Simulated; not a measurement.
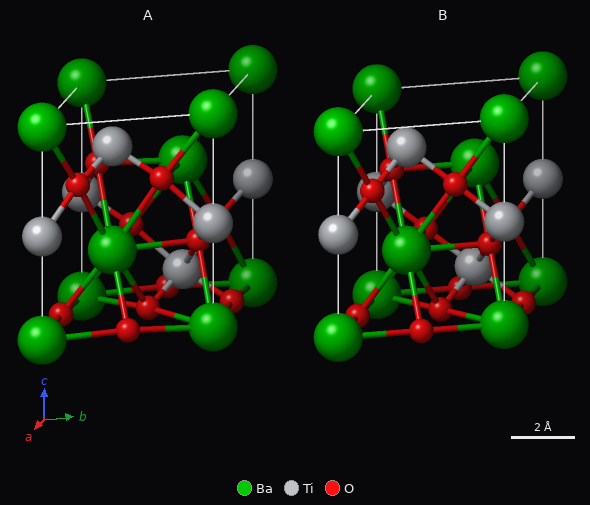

Two geometries of crystalline BaTiO3 (set up in R3m): one is the relaxed structure, the other was perturbed away from it. The picture is a ball-and-stick view of the conventional cell (3 times the calculation's cell), seen slightly off an axis. Lengths and directions refer to the drawn axes.

The calculation used DFT r2SCAN, scalar-relativistic, plane waves, PAW. Set-up: plane-wave cutoff 500 eV; k-point mesh 6 × 6 × 6; occupations gaussian; smearing width 0.02 eV; no spin polarisation.

Question: Which one is perturbed?

Answer: Structure B is the perturbed one. The volume is changed by −9.0 %. The cell's shape and the atoms are relaxed at that volume. The energy rises by 48.6 meV per atom. Pressure: 0.0 GPa before, 15.3 GPa after. The drawn cell changes as follows: a = b 5.680 → 5.514 Å (−2.9 %), c 6.994 → 6.753 Å (−3.4 %); the volume changes by −9.0 %. The largest move relative to the cell is that of the Ti atom, 0.14 Å along +c. By element the largest moves are Ti 0.14 Å, O 0.07 Å, Ba 0.05 Å. Among the bonded contacts that change: O–Ti 2.163 → 1.952 Å, Ba–O 2.926 → 2.758 Å, Ba–O 2.843 → 2.757 Å, O–Ti 1.872 → 1.947 Å. The space group (tolerance 0.01 Å) goes from R3m (No. 160) to Pm-3m (No. 221).

Wall times with 5 atoms in the input: r2SCAN fixed-volume relaxation, 38 s; r2SCAN single point, 54 s. They ran on one thread of Intel Xeon 6975P-C (Granite Rapids). Launch command: `dft run input.yaml --threads 1 --pin off --max-ram 2560MiB --backend cpu --events-out ev --progress --plain --runs-dir out`. Each time covers all that its run computed. The hosts were shared, so the times are rough. The program was a development build.
